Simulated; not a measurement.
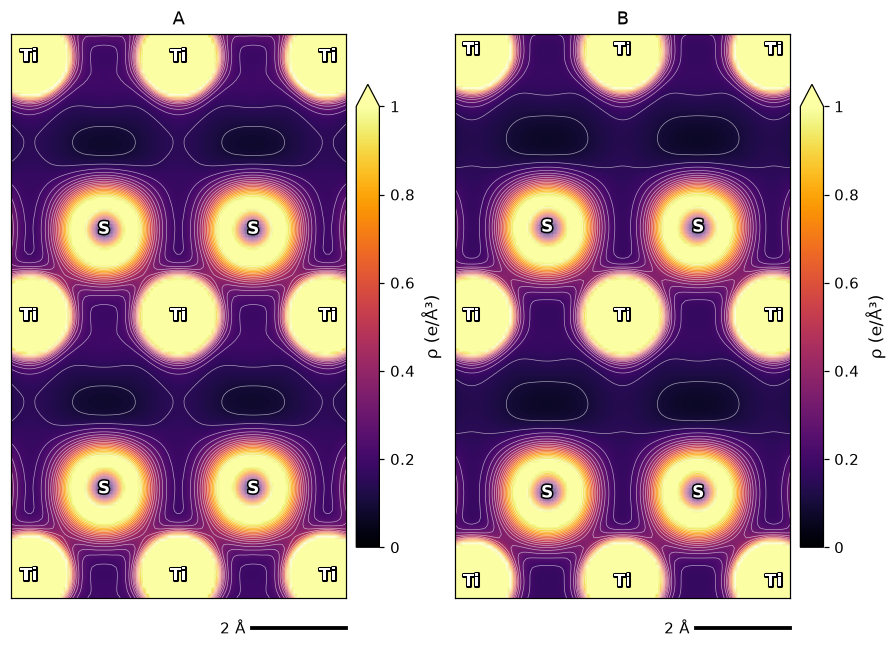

TiS. The valence pseudo-density of two cells that differ in size and shape, on the (110) plane of each (indices in the axes of the calculation cell), at one length scale and on one colour scale; one has 14.0 and the other 14.9 Å³ an atom.

All numbers below come from an electronic-structure code, DFT PBE, scalar-relativistic, plane waves, PAW.

Q: Which is the denser cell? Describe the effect of the change.

A: Panel A is the smaller cell, by 6 % in volume. From the larger cell to the smaller, Ti–S goes from 2.48 to 2.43 Å, and the density at its midpoint from 0.39 to 0.42 e/Å³; the pressure goes from 0.2 to 10 GPa.

Of two timed runs behind this (inputs of 2 atoms), the shorter took 10 s of wall time and the longer 37 s, on one thread of Arm Neoverse V1. The hosts were shared, and the program was a development build.
